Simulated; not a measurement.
MnCl$_{2}$

Input file:

```
crystal:
  lattice:
    - [3.724351, 0.0, 0.0]
    - [-1.862175, 3.225383, 0.0]
    - [0.0, -2.150252, 5.883919]
  atoms:
    - { symbol: Mn, position: [0.0, 0.0, 0.0], spin: 4.56 }
    - { symbol: Cl, position: [0.25, 0.5, 0.75] }
    - { symbol: Cl, position: [0.75, 0.5, 0.25] }
kpoints:
  mp_grid: { grid: [4, 4, 4], shift: [0, 0, 0] }
magnetization:
  spin_polarized: true
scf:
  occupations: { method: gaussian, width: 0.0325 }
hamiltonian:
  pseudopotentials: { kind: paw }
  xc: hse06
basis:
  ecutwfc: 420
  fft_grid_basis: typed
output:
  forces: true
  stress: true
  eigenvalues: true
  bader: true
  populations: true
  elf: true
  write_potential: true
  volumetric_format: npy
  dos:
    e_range: [-12, 8]
    de: 0.05
    projected: { site_lists: { Cl: [Cl], Mn: [Mn] } }
```

Below, planes, directions and counts refer to the conventional cell (a = 3.72 Å, b = 3.72 Å, c = 17.65 Å, α = 90.00°, β = 90.00°, γ = 120.00°).

Space group R-3m; not relaxed (largest force 0.7 eV/Å); computed pressure about −2 GPa in this cell; site moments Mn: +4.6 μB (×3) in one cell of 9 atoms, with smaller moments on Cl (up to +0.07 μB) (parallel moments, as they must be, since the calculation's own cell holds one magnetic site); spin-polarised.

The calculation used an electronic-structure code, DFT, PAW plane waves, HSE06.

Question: Predict the electron localisation function between the atoms.

Answer: Mn–Cl (2.61 Å): the ELF peaks at about 0.85 in the valence shell of Cl, 0.8 Å from its nucleus, and drops to about 0.10 between the two atoms (no shared electron pair shows on this line).

Question: Which way does charge flow, and how much by Bader's partition?

Answer: Electrons move from Mn towards Cl. Bader charges: Mn +1.45 and Cl −0.73 e.

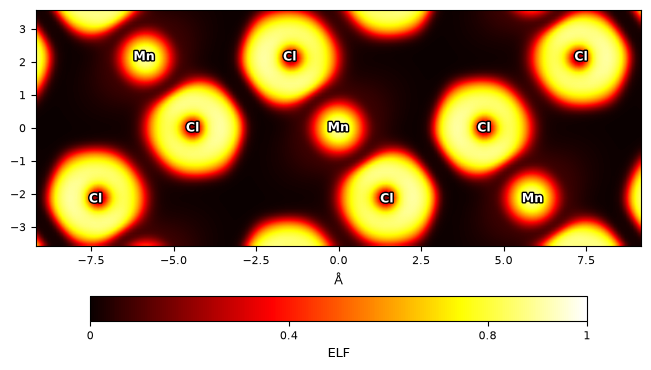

Computed electron localisation function on the (110) plane of the conventional cell. 

Core electrons are frozen (PAW), and the valence fields are smoothed inside the atomic spheres.

Timing: the run behind this (3 atoms in its input) took 28 s of wall time on 2 threads (processor not recorded). The program was a development build.
